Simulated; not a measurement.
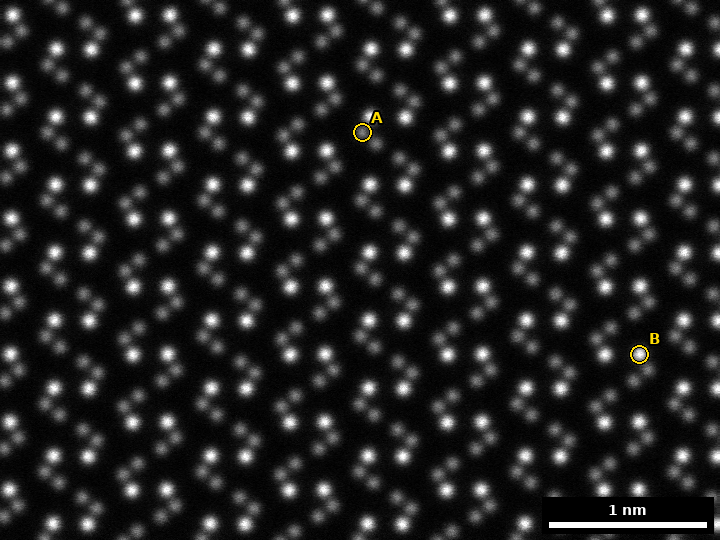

Z-contrast image of BaBr2 (Pnma, No. 62) along [110]. Simulation: incoherent imaging, intensity Z^1.7 per atom, probe width 0.71 Å, thin sample. The probe carries 25 % of its weight in a tail 2.5 times as wide. Shot noise and a slight drift were added. Atomic positions: coordinates from a relaxation with DFT, PAW plane waves, pbe.

```cif
data_structure
_symmetry_space_group_name_H-M 'Pnma'
_symmetry_Int_Tables_number 62
_cell_length_a 8.3614
_cell_length_b 5.0654
_cell_length_c 10.0510
_cell_angle_alpha 90.000
_cell_angle_beta 90.000
_cell_angle_gamma 90.000
_cell_volume 425.69
loop_
_atom_site_label
_atom_site_type_symbol
_atom_site_symmetry_multiplicity
_atom_site_Wyckoff_symbol
_atom_site_fract_x
_atom_site_fract_y
_atom_site_fract_z
_atom_site_occupancy
Ba1 Ba 4 c 0.24522 0.25000 0.11051 1
Br1 Br 4 c 0.14176 0.25000 0.42503 1
Br2 Br 4 c 0.02035 0.25000 0.83525 1
```

**Name the elements in each circled column.**

A: Br (1 Br per 9.78 Å along the beam; about 45 % of the brightest peak). B: Ba (1 Ba per 9.78 Å along the beam; the brightest kind). Brightness is counted from the darkest point of the image.

The run behind this (12 atoms in its input) needed 2 min (wall time) on 2 threads (processor not recorded). Launch command: `dft run input.yaml --threads 2 --pin off --max-ram 3584MiB --backend cpu --events-out ev --progress --plain --runs-dir out`. The program was a development build.
